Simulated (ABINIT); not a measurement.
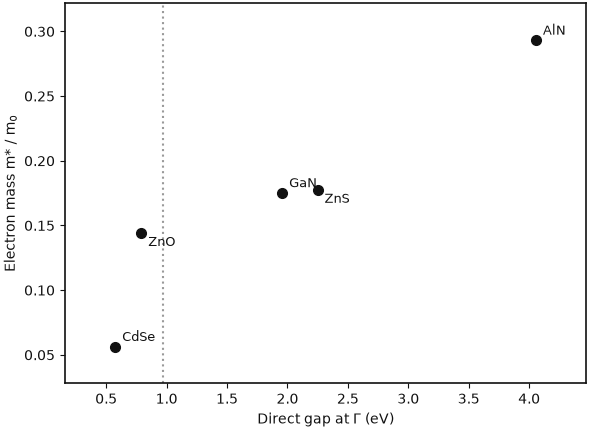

Electron mass at the conduction-band bottom at Γ (harmonic mean of the principal masses, from density-functional perturbation theory in ABINIT) against the direct gap on the same cell, functional and potentials, for wurtzite compounds. No spin polarisation, no spin-orbit coupling; potentials: PseudoDojo NC SR LDA v0.4.1 standard, PseudoDojo NC SR PBE v0.4.1 standard, PseudoDojo NC SR PBE v0.5 stringent and PseudoDojo NC SR PBEsol v0.4.1 standard.

| compound | functional | a (Å) | gap at Γ (eV) | m*/m0 |
| --- | --- | --- | --- | --- |
| CdSe | PBEsol | 4.300 | 0.575 | 0.056 |
| ZnO | LDA | 3.249 | 0.790 | 0.144 |
| GaN | LDA | 3.189 | 1.957 | 0.175 |
| ZnS | PBE | 3.811 | 2.249 | 0.177 |
| AlN | PBE | 3.128 | 4.057 | 0.293 |

Q: CuI (PBEsol, a = 4.310 Å) has a gap of 0.966 eV (dotted line). Estimate its electron mass.

A: The two-band k·p rule m0/m* = 1 + Ep/Eg turns each pair into an energy Ep: CdSe 9.6, ZnO 4.7, GaN 9.2, ZnS 10.4 and AlN 9.8 eV, with a median of 9.6 eV. Ep varies from compound to compound, so the gap fixes the mass only roughly. With the median, m*/m0 = 1/(1 + 9.6/0.966) = 0.091. The run gives 0.142 (Ep = 5.8 eV), so the estimate is 36 % low.

This Ep is only what the two-band rule gives at this level of theory; tabulated Kane energies are larger. An understated gap makes such a mass too light. Spin-orbit coupling is left out, which matters for I and Se. ZnO and GaN: the cell was built from a pattern and not relaxed, so its bond lengths can be off. The usual form of CuI is zincblende. The usual form of ZnS is zincblende, though both occur.

Time and hardware: 12 timed runs behind this (inputs of 4 atoms) took 50 s to 21 min of wall time each (median 2.9 min), on one thread of various AMD EPYC, Arm Neoverse and Intel Xeon processors. Of these: LDA single point (2 runs), 53 to 94 s each; PBE single point (2 runs), 71 s to 2 min each; PBEsol single point (2 runs), 5.8 to 5.9 min each. Launch command: `abinit run.abi > log 2>&1`. Each time covers all that its run computed. The hosts were shared with other jobs, which can slow a run.
